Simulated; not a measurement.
# Mending a single-point calculation on WS$_{2}$

System: WS$_{2}$ (R3m, 3 atoms in the cell).
Method of run A: DFT, PBE, dispersion d3bj, plane waves, PAW, Ueff = 20 eV on W d, no spin polarisation.

The structure derives from an entry of the Crystallography Open Database. Some settings of this run were made unusual or wrong on purpose. Text and figures count atoms from 1; the logs count them from 0 in places.

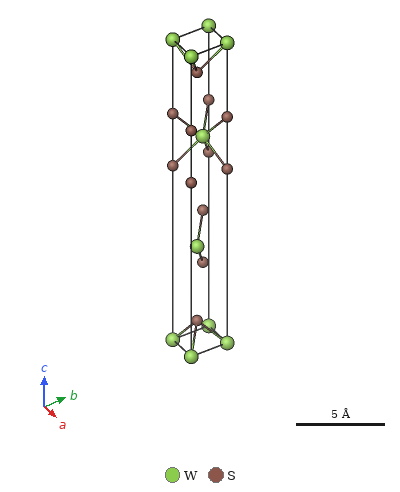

Figure 1. The structure as given in the input (ball-and-stick view of the cell 3 times as large as that of the calculation, set on its symmetry axes, seen slightly off an axis). An atom can appear more than once, as a periodic image. Near neighbours in the periodic cell (some may lie outside the picture): W has 6 S at 2.41 Å; S has 3 W at 2.41 Å.

Input file, run A:
```yaml
crystal:
  lattice:
    - [1.5786015678, 0.9114060401, 6.0393060233]
    - [-1.5786015678, 0.9114060401, 6.0393060233]
    - [0.0, -1.8228120802, 6.0393060233]
  atoms:
    - { symbol: W, position: [-0.0006554633, -0.0006554633, -0.0006554633] }
    - { symbol: S, position: [0.7527776226, 0.7527776226, 0.7527776226] }
    - { symbol: S, position: [0.5791778406, 0.5791778406, 0.5791778406] }
basis:
  ecutwfc: 420
kpoints:
  mp_grid: { grid: [12, 12, 12] }
hamiltonian:
  xc: pbe
  dispersion: d3bj
  hubbard: { sites: [{ species: W, l: d, u_eff: 20.0 }] }
scf:
  occupations: { method: gaussian, width: 0.02 }
  max_iter: 80
output:
  forces: true
  eigenvalues: true
  stress: true
```

Launched with:
```bash
dft run input.yaml --threads 2 --pin off --max-ram 5120MiB --backend cpu --events-out ev --progress --plain --runs-dir out
```

Hardware: 2 threads of Intel Xeon (Granite Rapids), 32 GiB of memory available, shared host.

Output, shortened to warnings, some set-up lines, iterations and results (run A):
```
Basis set: ecut = 420 eV, 999 PW (Γ), FFT grids on a1−a3, a2−a3, a3, exchange–correlation on 48×48×90 points (8 copies of the dense FFT grid, shifted against one another)
Symmetry: 6 space group operations
k-points: 189 of 1728 (time reversal used)
Initial density: superposition of atomic densities (chi_scale 0.1, normalization cell, long waves of neutral atoms under a Hubbard term (reshape's long-wave potential 0.03 eV rms, cloud 2.67 Å wide))
[...]
SCF iter   1: F=—  HF=-12167.982617 eV  |F-HF|=—  |Δ(HF+E_count)|=         —  Δρ=6.73e-2  dr2=3.09e0  ethr=3.10e-3  ⟨swp⟩=6.1  Hψ=19400  notcnv=0
SCF iter   2: F=—  HF=-12168.074557 eV  |F-HF|=—  |Δ(HF+E_count)|=   9.19e-2  Δρ=5.06e-2  dr2=4.03e0  ethr=3.10e-3  ⟨swp⟩=3.7  Hψ=8847  notcnv=0
SCF iter   3: F=—  HF=-12167.757619 eV  |F-HF|=—  |Δ(HF+E_count)|=   3.17e-1  Δρ=2.03e-2  dr2=2.69e-1  ethr=3.10e-3  ⟨swp⟩=3.7  Hψ=8127  notcnv=0
SCF iter   4: F=—  HF=-12168.236390 eV  |F-HF|=—  |Δ(HF+E_count)|=   4.79e-1  Δρ=1.80e-2  dr2=2.86e-1  ethr=1.03e-3  ⟨swp⟩=2.9  Hψ=5702  notcnv=0
SCF iter   5: F=—  HF=-12168.902051 eV  |F-HF|=—  |Δ(HF+E_count)|=   6.66e-1  Δρ=1.97e-2  dr2=9.44e-2  ethr=1.03e-3  ⟨swp⟩=2.8  Hψ=5730  notcnv=0
[... 21 lines ...]
SCF iter  27: F=—  HF=-12171.409596 eV  |F-HF|=—  |Δ(HF+E_count)|=   3.08e-5  Δρ=4.65e-5  dr2=1.77e-6  ethr=9.60e-8  ⟨swp⟩=3.6  Hψ=7382  notcnv=0
SCF iter  28: F=—  HF=-12171.409597 eV  |F-HF|=—  |Δ(HF+E_count)|=   6.92e-7  Δρ=1.92e-5  dr2=4.89e-7  ethr=6.81e-9  ⟨swp⟩=3.3  Hψ=6433  notcnv=0
SCF iter  29: F=—  HF=-12171.409597 eV  |F-HF|=—  |Δ(HF+E_count)|=   2.89e-8  Δρ=7.55e-6  dr2=1.00e-7  ethr=3.85e-10  ⟨swp⟩=5.1  Hψ=18115  notcnv=0
SCF iter  30: F=-12171.409597 eV  HF=-12171.409597 eV  |F-HF|=3.92e-9  |Δ(HF+E_count)|=   8.18e-9  Δρ=1.95e-6  dr2=6.02e-9  ethr=3.85e-10  ⟨swp⟩=5.3  Hψ=12135  notcnv=0
SCF 1 converged in 30 iterations: F = -12171.409597 eV  dr2 = 6.02e-9
SCF converged after 30 iterations
Free energy (F): -12171.409597 eV
Harris-Foulkes:  -12171.409597 eV  (|F-HF|=3.92e-9)
Internal energy: -12171.409597 eV  (E = F + TS)
E sigma→0 (E₀):  -12171.409597 eV
Fermi energy:    12.888470 eV
--- Per-component energies (eV) ---
  E_band       = -190.219666
  E_kinetic    = 675.580494
  E_local      = -1659.145439  (includes V_loc(G=0)·N_el)
  E_nonlocal   = 59.982613
  E_hartree    = 650.120172
  E_xc         = -464.082685
  E_vxc        = -417.429662  (∫ρ·V_xc dr)
  E_hubbard    = 15.114825  (on-site DFT+U / exact-exchange correction)
  E_vhub       = -13.783052  (the Hubbard potential's part of the band-sum identity)
  E_paw        = -9763.972553  (= ΣΔE_a)
  E_vpaw       = -135.661938  (= ΣTr[D̂ρ^β])
  E_aug_tail   = -0.000061  (compensation charges beyond the density's cutoff)
  E_ewald      = -1683.696277
  E_disp       = -1.310686  (pairwise vdW)
  E_smearing   = -0.000000  (= −TS)
  E_closure    = 0.000000  (closes the sum)
  Σ components = -12171.409597   (vs F -12171.409597, Δ=0.00e0)
--- Forces (eV/Å), atoms counted from 1 ---
  atom   1  W      0.00000000     0.00000000     0.00454325
  atom   2  S     -0.00000000     0.00000000     1.20380552
  atom   3  S      0.00000000    -0.00000000    -1.20836409
  max |Σ_I F_I| component: 1.53e-5 eV/Å
--- Stress (GPa, compression-positive) ---
       42.517794       0.000000      -0.000000
        0.000000      42.517794      -0.000000
       -0.000000      -0.000000      13.336386
  P = ⅓ Tr σ = 32.7907 GPa (327.907 kbar)
Occupation matrices written to [file]
```

What went wrong, and how is the input to be mended?

Answer. This input holds a deliberate fault: an enormous or negative U (`hamiltonian.hubbard`). Such a U lies far outside the physical range. The run converged all the same; its numbers are those of the faulty input and shouldn't be used.

A run of the same system that converges differs from this input as follows (lines with − go, lines with + come):
```diff
+  band_path: { path: [VBM, CBM], npoints: 2 }
-  hubbard: { sites: [{ species: W, l: d, u_eff: 20.0 }] }
-  max_iter: 80
+  write_density: true
+  write_potential: true
+  elf: true
+  volumetric_format: npy
```

Output, shortened to warnings, some set-up lines, iterations and results (run B):
```
Basis set: ecut = 420 eV, 999 PW (Γ), FFT grids on a1−a2, a2, −a2+a3, exchange–correlation on 48×90×48 points (8 copies of the dense FFT grid, shifted against one another)
Symmetry: 6 space group operations
k-points: 189 of 1728 (time reversal used)
Initial density: superposition of atomic densities (neutral atoms: chi_scale 0, normalization atom), corrected by the library's trained network
[...]
SCF iter   1: F=—  HF=-12192.653455 eV  |F-HF|=—  |Δ(HF+E_count)|=         —  Δρ=5.16e-3  dr2=5.35e-3  ethr=1.77e-3  ⟨swp⟩=6.0  Hψ=19128  notcnv=0
SCF iter   2: F=—  HF=-12192.656714 eV  |F-HF|=—  |Δ(HF+E_count)|=   3.26e-3  Δρ=2.66e-3  dr2=1.72e-3  ethr=2.06e-5  ⟨swp⟩=2.2  Hψ=6565  notcnv=0
SCF iter   3: F=—  HF=-12192.658737 eV  |F-HF|=—  |Δ(HF+E_count)|=   2.02e-3  Δρ=7.17e-4  dr2=6.22e-4  ethr=6.62e-6  ⟨swp⟩=2.0  Hψ=5292  notcnv=0
SCF iter   4: F=—  HF=-12192.658680 eV  |F-HF|=—  |Δ(HF+E_count)|=   5.68e-5  Δρ=1.41e-4  dr2=1.53e-5  ethr=2.39e-6  ⟨swp⟩=2.0  Hψ=4530  notcnv=0
SCF iter   5: F=—  HF=-12192.658682 eV  |F-HF|=—  |Δ(HF+E_count)|=   2.59e-6  Δρ=2.33e-5  dr2=6.77e-7  ethr=5.88e-8  ⟨swp⟩=2.0  Hψ=4647  notcnv=0
SCF iter   6: F=-12192.658682 eV  HF=-12192.658682 eV  |F-HF|=7.37e-9  |Δ(HF+E_count)|=   3.85e-8  Δρ=5.85e-6  dr2=2.79e-8  ethr=3.85e-10  ⟨swp⟩=11.0  Hψ=25519  notcnv=0
SCF 1 converged in 6 iterations: F = -12192.658682 eV  dr2 = 2.79e-8
NSCF: frozen V_eff on 32 k-points
NSCF: frozen V_eff on 32 k-points
NSCF: frozen V_eff on 32 k-points
NSCF: frozen V_eff on 32 k-points
NSCF: frozen V_eff on 2 k-points
NSCF: frozen V_eff on 17 k-points
NSCF: frozen V_eff on 10 k-points
NSCF: frozen V_eff on 9 k-points
NSCF: frozen V_eff on 17 k-points
NSCF: frozen V_eff on 5 k-points
NSCF: frozen V_eff on 7 k-points
NSCF: frozen V_eff on 7 k-points
NSCF: frozen V_eff on 6 k-points
NSCF: frozen V_eff on 8 k-points
NSCF: frozen V_eff on 6 k-points
NSCF: frozen V_eff on 3 k-points
SCF converged after 6 iterations
Free energy (F): -12192.658682 eV
Harris-Foulkes:  -12192.658682 eV  (|F-HF|=7.37e-9)
Internal energy: -12192.658682 eV  (E = F + TS)
E sigma→0 (E₀):  -12192.658682 eV
Fermi energy:    12.639510 eV
--- Per-component energies (eV) ---
  E_band       = -177.213109
  E_kinetic    = 667.339194
  E_local      = -1662.093279  (includes V_loc(G=0)·N_el)
  E_nonlocal   = 57.434054
  E_hartree    = 655.470808
  E_xc         = -462.631298
  E_vxc        = -415.691994  (∫ρ·V_xc dr)
  E_paw        = -9763.171137  (= ΣΔE_a)
  E_vpaw       = -135.137356  (= ΣTr[D̂ρ^β])
  E_aug_tail   = -0.000062  (compensation charges beyond the density's cutoff)
  E_ewald      = -1683.696277
  E_disp       = -1.310686  (pairwise vdW)
  E_smearing   = -0.000000  (= −TS)
  E_closure    = 0.000000  (closes the sum)
  Σ components = -12192.658682   (vs F -12192.658682, Δ=0.00e0)
--- Forces (eV/Å), atoms counted from 1 ---
  atom   1  W     -0.00000000    -0.00000000     0.00093962
  atom   2  S     -0.00000000     0.00000000    -0.00007668
  atom   3  S     -0.00000000    -0.00000000    -0.00085937
  max |Σ_I F_I| component: 3.58e-6 eV/Å
--- Stress (GPa, compression-positive) ---
        0.026651       0.000000      -0.000000
        0.000000       0.026651       0.000000
       -0.000000       0.000000       0.025268
  P = ⅓ Tr σ = 0.0262 GPa (0.262 kbar)
```

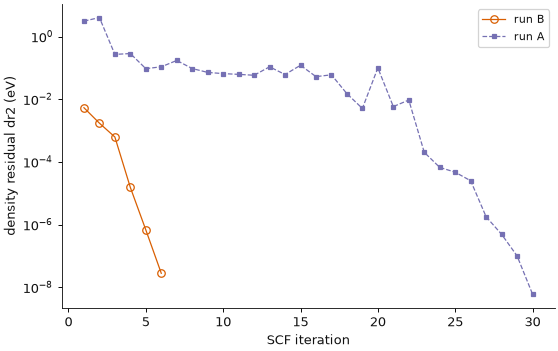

Figure 2. Convergence of the two runs: density residual dr2 against the SCF iteration. Run B takes 6 iterations in all, and run A takes 30.

The two runs side by side:

```csv
quantity,run A,run B
outcome,converged,converged
free energy per atom (eV),−4057.1365,−4064.2196
gap on the mesh (eV),2.90,0.91
pressure (GPa),32.79,0.03
largest force (eV/Å),1.208,0.001
SCF iterations,30,6
irreducible k-points,189,189
plane waves at Γ,999,999
wall time (shared host),16 s,8.7 s
```

The total energies belong to different models, so their difference says nothing on which is more stable or more accurate. The gap on the mesh goes from 2.90 to 0.91 eV. The pressure goes from 32.79 to 0.03 GPa. The largest force goes from 1.208 to 0.001 eV/Å. The SCF takes 6 iterations against 30. On the same kind of shared host run B took about 0.55 times as long. The two runs start from different initial densities, which also moves the count.

Notes on run B: Spin–orbit coupling is left out, which matters for W.
